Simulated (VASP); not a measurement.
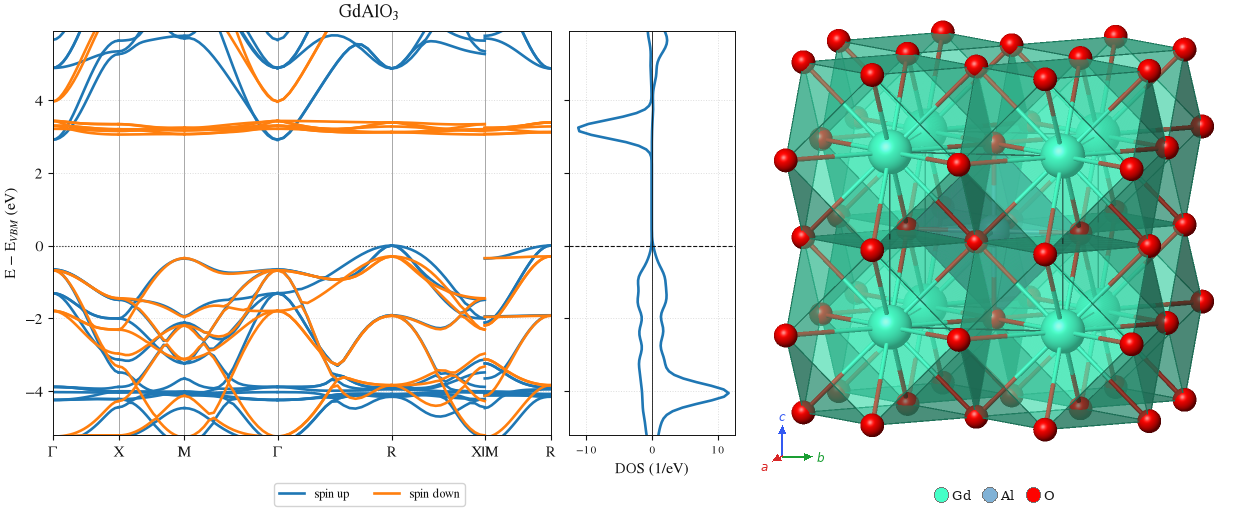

Band structure and density of states, beside the structure. Energies are counted from the top of the valence band. Spin-down states are drawn negative. The DOS curve is built from the levels of the k mesh with Gaussians 0.55 eV wide, which also blur the band edges; ripples of that width can come from the mesh.

System: cubic perovskite-type GdAlO3, space group Pm-3m (No. 221), 5 atoms in the cell.

```cif
data_structure
_symmetry_space_group_name_H-M 'P 1'
_symmetry_Int_Tables_number 1
_cell_length_a 3.7353
_cell_length_b 3.7353
_cell_length_c 3.7353
_cell_angle_alpha 90.000
_cell_angle_beta 90.000
_cell_angle_gamma 90.000
_cell_volume 52.12
loop_
_atom_site_label
_atom_site_type_symbol
_atom_site_fract_x
_atom_site_fract_y
_atom_site_fract_z
_atom_site_occupancy
Gd1 Gd 0.00000 0.00000 0.00000 1
Al1 Al 0.50000 0.50000 0.50000 1
O1 O 0.50000 0.50000 0.00000 1
O2 O 0.50000 0.00000 0.50000 1
O3 O 0.00000 0.50000 0.50000 1
```

Method: SCAN, VASP PAW PBE potentials, release 64 (Gd, Al, O), collinear spin, ferromagnetic start, no spin-orbit coupling, 7×7×7 k mesh, 520 eV cutoff, Fermi-Dirac smearing of 0.05 eV (VASP).

Q: What does the band structure say about the gap?

A: The material is gapped. The gap along this path is 2.91 eV and indirect, from the valence-band top at R to the conduction-band bottom at Γ; the smallest direct gap within one spin is 3.41 eV, at M. The top filled level has spin up and the bottom empty one spin up.

Q: Is the cell magnetic? Give the net moment.

A: The two spin channels differ: the cell has a net moment of 7.0 μB, with spin up in the majority.

The run ends ferromagnetic, with 7.00 μB a cell. The PAW data sets were made with another functional. A cell with one magnetic atom can't hold antiferromagnetic order, which such compounds often take. Spin-orbit coupling is left out, which matters for Gd. Semilocal functionals put the empty 4f levels of Gd too low. LDA, GGA and most meta-GGA functionals understate gaps. The cell is at −7 GPa in this functional. The cell comes from a database of computed structures, and whether it is the stable form of this composition wasn't checked.

The SCAN band structure behind this (5 atoms in its input) needed 13 min of wall time on one MPI rank of Intel Xeon Platinum 8488C (Sapphire Rapids). The command was `mpirun -np 1 vasp_std > vasp.out`. The host was shared, so the time is rough.
